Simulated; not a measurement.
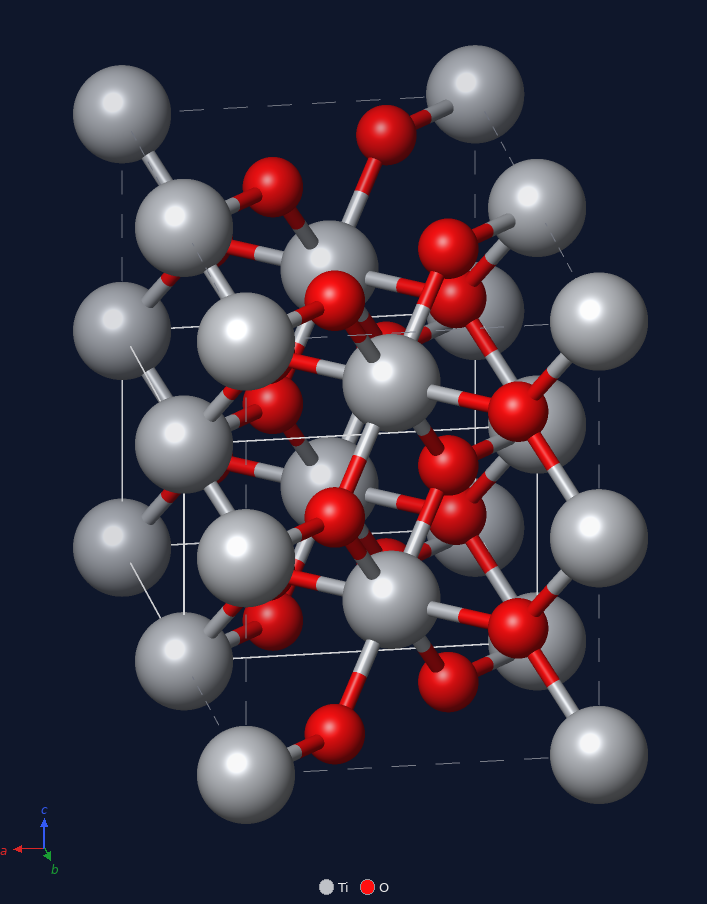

Structure drawing (ball-and-stick), viewed from a general direction. The picture spans 1×2×2 cells, one conventional unit cell being drawn with solid lines. Cell: a = 4.643 Å, b = 4.643 Å, c = 2.964 Å, α = 90.00°, β = 90.00°, γ = 90.00°.

What can be read from this drawing?

The formula is TiO$_{2}$. The lattice is primitive tetragonal and the space group P4_2/mnm (No. 136). This arrangement goes by the name rutile. The cell has 6 atoms, namely 2 Ti, 4 O. About every Ti there are six O in a distorted octahedral arrangement at about 2.0 Å. O is linked to three Ti at about 2.0 Å. Some metal-metal contacts may not be counted. The bonds build a three-dimensional framework.

Starting structure: a structure listed in the Materials Project, with elements exchanged, so it need not be a known form of the compound. Earlier steps of the study may have refined or changed the cell and positions. The program was used for an electronic-structure calculation on it.

Timing: the run behind this (6 atoms in its input, 2 SCF iterations) needed 14 s of wall time on one thread of AMD EPYC 7R13 (Zen 3), with a peak memory of 0.47 GiB. The host was shared with other jobs. The program was a development build.
